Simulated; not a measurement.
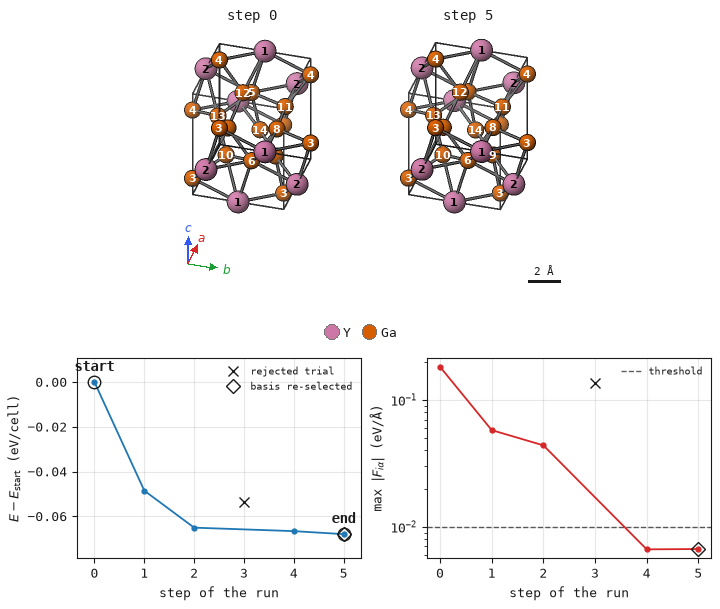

First and last geometry of a relaxation of a crystal of YGa6 (built on the database_125 type), with the history of the run. A ball-and-stick model of the cell of the calculation, seen from a free direction.

Case: structure reported for this formula (P4/nbm, No. 125).

Method: DFT PBE, scalar-relativistic, plane waves, PAW.

Input file:
```yaml
crystal:
  lattice:
    - [5.947, 0.0, 0.0]
    - [0.0, 5.947, 0.0]
    - [0.0, 0.0, 7.549]
  atoms:
    - { symbol: "Y", position: [0.0, 0.5, 0.0] }
    - { symbol: "Y", position: [0.5, 0.0, 0.0] }
    - { symbol: Ga, position: [0.0, 0.0, 0.161] }
    - { symbol: Ga, position: [0.0, 0.0, 0.839] }
    - { symbol: Ga, position: [0.5, 0.5, 0.839] }
    - { symbol: Ga, position: [0.5, 0.5, 0.161] }
    - { symbol: Ga, position: [0.6859, 0.1859, 0.348] }
    - { symbol: Ga, position: [0.8141, 0.6859, 0.348] }
    - { symbol: Ga, position: [0.3141, 0.8141, 0.348] }
    - { symbol: Ga, position: [0.1859, 0.3141, 0.348] }
    - { symbol: Ga, position: [0.6859, 0.8141, 0.652] }
    - { symbol: Ga, position: [0.8141, 0.3141, 0.652] }
    - { symbol: Ga, position: [0.3141, 0.1859, 0.652] }
    - { symbol: Ga, position: [0.1859, 0.6859, 0.652] }
basis:
  ecutwfc: 420
kpoints:
  mp_grid: { grid: [6, 6, 6] }
hamiltonian:
  xc: pbe
scf:
  occupations: { method: gaussian, width: 0.1 }
output:
  forces: true
  stress: true
  eigenvalues: true
relax:
  adjacent_minimum: "off"
  f_tol: 0.01
  max_steps: 80
  cell: { stress_tol: 0.05 }
```

Launched with:
```bash
dft run input.yaml --threads 1 --pin off --max-ram 2560MiB --backend cpu --events-out ev --progress --plain --runs-dir out
```

Q: Read the history and describe the run.

A: It converged. After 3 accepted moves (5 points after the start) the energy has fallen by 68.0 meV per cell of the calculation. Largest force component: 0.18 eV/Å at the start, 0.0067 eV/Å at the end. The pressure goes from 1.65 to 0.00 GPa. The line search rejected the trial step at point 3 of the run, counted from 0. The SCF was repeated once at an unchanged geometry on a basis and grid sized afresh for the cell, which shifted the energy by 1.3 meV per cell of the calculation at most. The largest moves relative to the cell, 0.072 Å, are those of 8 atoms (Ga7, Ga8, Ga9, Ga10 and others). Ga14 goes along [−2 −2 −1]. Y stays in place. The drawn cell changes as follows: a = b 5.947 → 5.990 Å (+0.7 %), c 7.549 → 7.599 Å (+0.7 %); the volume changes by +2.1 %. Some distances before and after: Ga3–Ga10 2.589 → 2.636 Å, Ga3–Ga4 2.431 → 2.458 Å, Y1–Ga3 3.212 → 3.237 Å, Ga10–Ga13 2.536 → 2.555 Å. Among the angles between lasting bonds that change: Y2–Ga7–Ga12 174.4° → 179.0°. The space group stays P4/nbm (No. 125). The run took 8.4 min on 1 thread of Arm Neoverse V2, on a shared host, peak memory 1.1 GiB.

| step | E − E(0), meV/atom | largest force component, eV/Å | pressure, GPa | volume, Å³/atom | note |
| --- | --- | --- | --- | --- | --- |
| 0 | 0.00 | 0.1827 | 1.65 | 19.070 |  |
| 1 | -3.47 | 0.0579 | 0.00 | 19.521 |  |
| 2 | -4.65 | 0.0439 | 0.13 | 19.441 |  |
| 3 | -3.81 | 0.1353 | -0.40 | 19.574 | rejected |
| 4 | -4.76 | 0.0066 | 0.00 | 19.473 |  |
| 5 | -4.85 | 0.0067 | 0.00 | 19.473 | same geometry, new basis |
